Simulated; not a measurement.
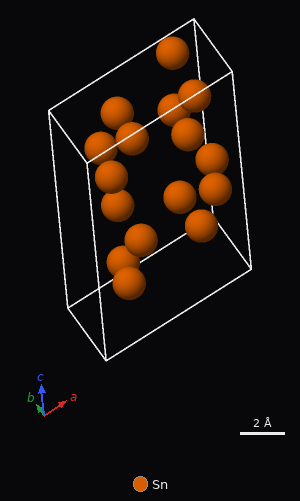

Starting frame of a dynamics run of a 16-atom cell of Sn. It starts from the last geometry of an earlier run, with fresh velocities. A spheres-only model of the reduced simulation cell, seen slightly off an axis. Lengths and directions refer to the drawn axes.

Computed with DFT PBEsol, scalar-relativistic, plane waves, PAW.

Input
```yaml
crystal:
  lattice:
    - [-6.6488162913, -6.6488162913, 0.0]
    - [0.0, -6.6488162913, 6.6488162913]
    - [-6.6488162913, 0.0, 6.6488162913]
  atoms:
    - { symbol: Sn, position: [0.7580603607, 0.2529365033, 0.2632107023] }
    - { symbol: Sn, position: [0.2584766454, 0.2791865096, 0.1979491855] }
    - { symbol: Sn, position: [0.7494358641, 0.7760086937, 0.2730610879] }
    - { symbol: Sn, position: [0.3348898273, 0.7485549434, 0.1437020726] }
    - { symbol: Sn, position: [0.7255523775, 0.2435853916, 0.7430556638] }
    - { symbol: Sn, position: [0.2116129969, 0.2836655266, 0.7556750408] }
    - { symbol: Sn, position: [0.7711895525, 0.7961735553, 0.6978559977] }
    - { symbol: Sn, position: [0.2626109647, 0.7521089792, 0.7528357125] }
    - { symbol: Sn, position: [0.3880830978, 0.3947477242, 0.3246518268] }
    - { symbol: Sn, position: [0.8991220798, 0.3808232811, 0.3495264937] }
    - { symbol: Sn, position: [0.3594061793, 0.8670510067, 0.3882155418] }
    - { symbol: Sn, position: [0.9896659541, 0.8134023772, 0.3422617004] }
    - { symbol: Sn, position: [0.390199392, 0.3779983769, 0.841742608] }
    - { symbol: Sn, position: [0.8231883478, 0.3841100036, 0.8557659569] }
    - { symbol: Sn, position: [0.4281005537, 0.9284911183, 0.8064732957] }
    - { symbol: Sn, position: [0.8082102428, 0.850575722, 0.9550969052] }
basis:
  ecutwfc: 420
kpoints:
  mp_grid: { grid: [2, 2, 2], shift: [0.5, 0.5, 0.5] }
hamiltonian:
  xc: pbesol
scf:
  occupations: { method: fermi_dirac, width: 0.05 }
  lower_state_search: "off"
  convergence: { dr2_threshold: 1.0e-07 }
output:
  forces: true
  stress: true
md:
  timestep: 3.0
  n_steps: 48
  ensemble: nvt_langevin
  temperature: 500.0
  initial_velocities: maxwell_boltzmann
  seed: 68208
  friction: 0.02
```

Launched with:
```bash
dft run input.yaml --threads 4 --pin off --max-ram 9216MiB --backend cpu --events-out ev --progress --plain --runs-dir out
```

What does the trajectory do?

Over the second half the temperature averages 668 K (spread ±69 K). That is above the set 500 K, because the structure releases potential energy faster than the thermostat removes it. The temperature is still falling (880 K in the second quarter, 650 K in the last), so the run isn't equilibrated. The potential energy still changes at the end, so equilibrium isn't shown. The potential energy in the second half lies on average 167 meV per atom below the first frame. The first frame is far from relaxed (forces up to 3.7 eV/Å), so much of the motion is the structure settling. The mean pressure there is −1.7 GPa. In the second half of the run the atoms are, in the root-mean-square, this far from where they began (common drift taken out): Sn 0.32 Å. The run lasts only 144 fs, too short to tell vibration from diffusion.

Along the run (each row but the first and the last is the mean over the interval that it begins):

```json
{"time (fs)": "0.0", "potential energy (meV/atom)": "0.0", "T (K)": "469", "p (GPa)": "-0.2"}
{"time (fs)": "12.0", "potential energy (meV/atom)": "-26.1", "T (K)": "659", "p (GPa)": "-0.4"}
{"time (fs)": "24.0", "potential energy (meV/atom)": "-73.2", "T (K)": "866", "p (GPa)": "-0.9"}
{"time (fs)": "36.0", "potential energy (meV/atom)": "-111.0", "T (K)": "978", "p (GPa)": "-1.3"}
{"time (fs)": "48.0", "potential energy (meV/atom)": "-133.9", "T (K)": "875", "p (GPa)": "-1.6"}
{"time (fs)": "60.0", "potential energy (meV/atom)": "-148.6", "T (K)": "787", "p (GPa)": "-1.7"}
{"time (fs)": "72.0", "potential energy (meV/atom)": "-157.4", "T (K)": "670", "p (GPa)": "-1.8"}
{"time (fs)": "84.0", "potential energy (meV/atom)": "-162.8", "T (K)": "613", "p (GPa)": "-1.8"}
{"time (fs)": "96.0", "potential energy (meV/atom)": "-168.3", "T (K)": "781", "p (GPa)": "-1.7"}
{"time (fs)": "108.0", "potential energy (meV/atom)": "-172.0", "T (K)": "655", "p (GPa)": "-1.7"}
{"time (fs)": "120.0", "potential energy (meV/atom)": "-173.0", "T (K)": "700", "p (GPa)": "-1.7"}
{"time (fs)": "132.0", "potential energy (meV/atom)": "-170.3", "T (K)": "606", "p (GPa)": "-1.6"}
{"time (fs)": "144.0", "potential energy (meV/atom)": "-167.4", "T (K)": "600", "p (GPa)": "-1.6"}
```

The paths of the atoms:

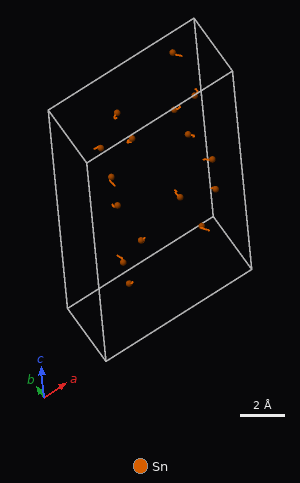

The run took 16 min on 4 threads of AMD EPYC (Zen 3), on a shared host, peak memory 1.8 GiB.
